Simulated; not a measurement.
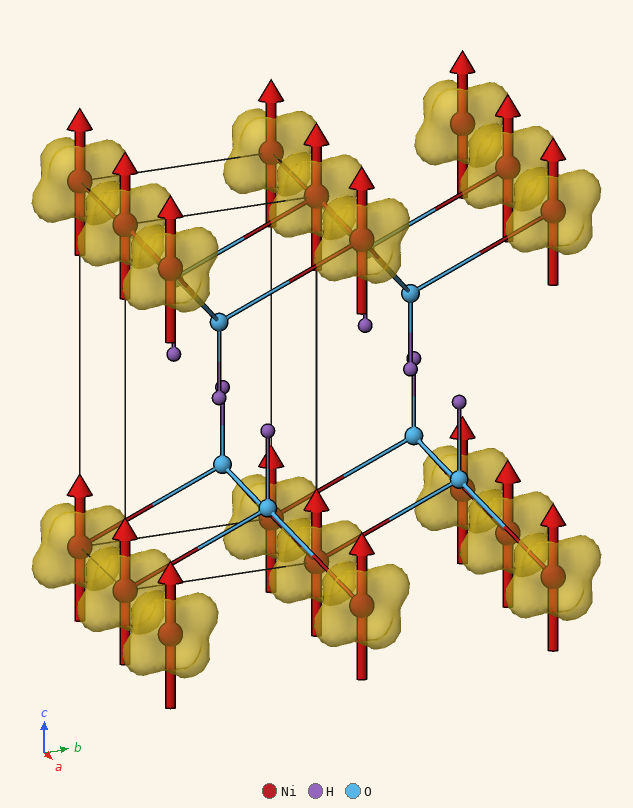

*NiH₂O₂. Isosurface of the size of the magnetisation density at 0.6 e/Å³ (yellow), with the spin moments of the magnetic sites as arrows; seen slightly off an axis.*

Space group P3m1; started from the NiH2O2 prototype; changed on purpose from its base cell (atom 2 (H) moved 0.02 A along z); not relaxed (largest force 0.9 eV/Å).

Computed with an electronic-structure code, DFT PBE, spin-orbit coupling, plane waves, PAW.

The density is the valence pseudo-density of a PAW calculation; it isn't the true density close to the nuclei.

```
Ni H O
1.0
     3.17337    0.00000    0.00000
    -1.58669    2.74822    0.00000
     0.00000    0.00000    4.69270
Ni H O
1 2 2
Direct
  0.00000 0.00000 0.00000
  0.33333 0.66667 0.42411
  0.66667 0.33333 0.58015
  0.33333 0.66667 0.21259
  0.66667 0.33333 0.78741
```

> How are the spin moments arranged, and how large are they?

Spin moments: Ni 1.6 μB. There is one magnetic site in the cell, along [0 0 1] of the cell.

Timing: the PBE single point with spin-orbit coupling behind this (5 atoms in its input) took 13 s on 4 threads of Arm Neoverse V2, with a peak memory of 0.62 GiB. The host was shared, so the time is rough. The program was a development build.
